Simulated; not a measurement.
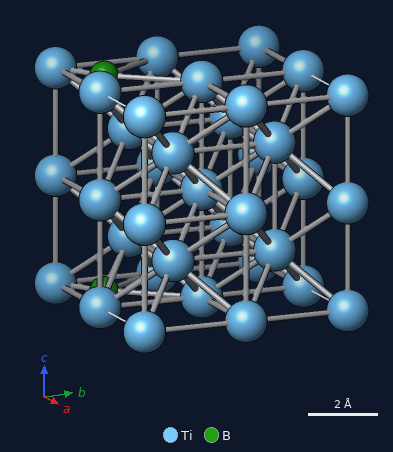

This is the input geometry for a relaxation of a defect cell of composition Ti₁₆B. A ball-and-stick model of the cell of the calculation, seen slightly off an axis.

Case: B interstitial, charge +0, atoms relaxed.

Level of theory: DFT PBE, scalar-relativistic, plane waves, PAW.

Input file:
```yaml
crystal:
  lattice:
    - [6.511011052, 0.0, 0.0]
    - [0.0, 6.511011052, 0.0]
    - [0.0, 0.0, 6.511011052]
  atoms:
    - { symbol: Ti, position: [0.0, 0.0, 0.0] }
    - { symbol: Ti, position: [0.5, 0.0, 0.0] }
    - { symbol: Ti, position: [0.0, 0.5, 0.0] }
    - { symbol: Ti, position: [0.0, 0.0, 0.5] }
    - { symbol: Ti, position: [0.25, 0.25, 0.25] }
    - { symbol: Ti, position: [0.5, 0.5, 0.0] }
    - { symbol: Ti, position: [0.5, 0.0, 0.5] }
    - { symbol: Ti, position: [0.75, 0.25, 0.25] }
    - { symbol: Ti, position: [0.0, 0.5, 0.5] }
    - { symbol: Ti, position: [0.25, 0.75, 0.25] }
    - { symbol: Ti, position: [0.25, 0.25, 0.75] }
    - { symbol: Ti, position: [0.5, 0.5, 0.5] }
    - { symbol: Ti, position: [0.75, 0.75, 0.25] }
    - { symbol: Ti, position: [0.75, 0.25, 0.75] }
    - { symbol: Ti, position: [0.25, 0.75, 0.75] }
    - { symbol: Ti, position: [0.75, 0.75, 0.75] }
    - { symbol: B, position: [0.2422577427, 0.1328991118, 0.0058672962] }
basis:
  ecutwfc: 420
  xc_grid: 2
kpoints:
  mp_grid: { grid: [4, 4, 4], shift: [0.5, 0.5, 0.5] }
hamiltonian:
  xc: pbe
scf:
  occupations: { method: gaussian, width: 0.1 }
output:
  forces: true
  stress: false
  eigenvalues: true
  write_density: true
  write_potential: true
  elf: true
  volumetric_format: npy
relax:
  adjacent_minimum: "off"
  f_tol: 0.02
  max_steps: 60
```

Command:
```bash
dft run input.yaml --threads 4 --pin off --max-ram 8192MiB --backend cpu --events-out ev --progress --plain --runs-dir out
```

Predict the outcome.

Over 7 accepted moves (9 points after the start) the energy falls by 3.753 eV per cell of the calculation. The largest force component goes from 5.9 to 0.019 eV/Å. The line search rejected the trial steps at points 4, 7 of the run, counted from 0. The largest moves, 0.41 Å, are those of Ti5 and Ti11. Ti5 goes along +c. By element the largest moves are Ti 0.41 Å, B 0.37 Å. The lattice vectors keep their values. Near-neighbour distances that change, for instance: Ti5–Ti11 3.256 → 2.447 Å, Ti6–B17 2.921 → 2.265 Å, Ti3–B17 2.864 → 2.265 Å, Ti4–Ti9 3.256 → 3.778 Å. New near contacts form: Ti5–Ti11 (3.26 → 2.45 Å). Bond angles that change, for instance: Ti5–B17–Ti11 129.7° → 160.2°, Ti6–B17–Ti11 68.4° → 82.3°, Ti5–B17–Ti6 69.0° → 82.4°.

After the run, drawn alike:

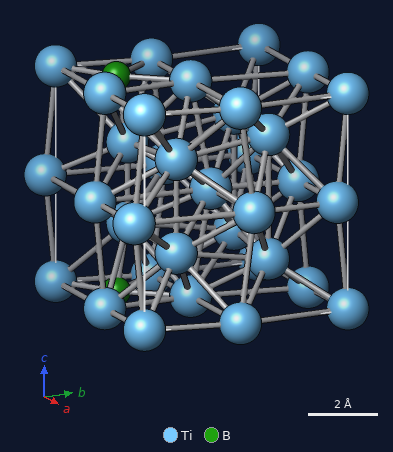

Limits of the set-up: the periodic images lie only 6.5 Å apart, so the values are limited by the cell's size.

Timing: a run of the PBE relaxation behind this (17 atoms in its input) took 4.1 min of wall time on 4 threads of Intel Xeon Platinum 8488C (Sapphire Rapids), with a peak memory of 1.5 GiB. The host was shared, and the program was a development build.
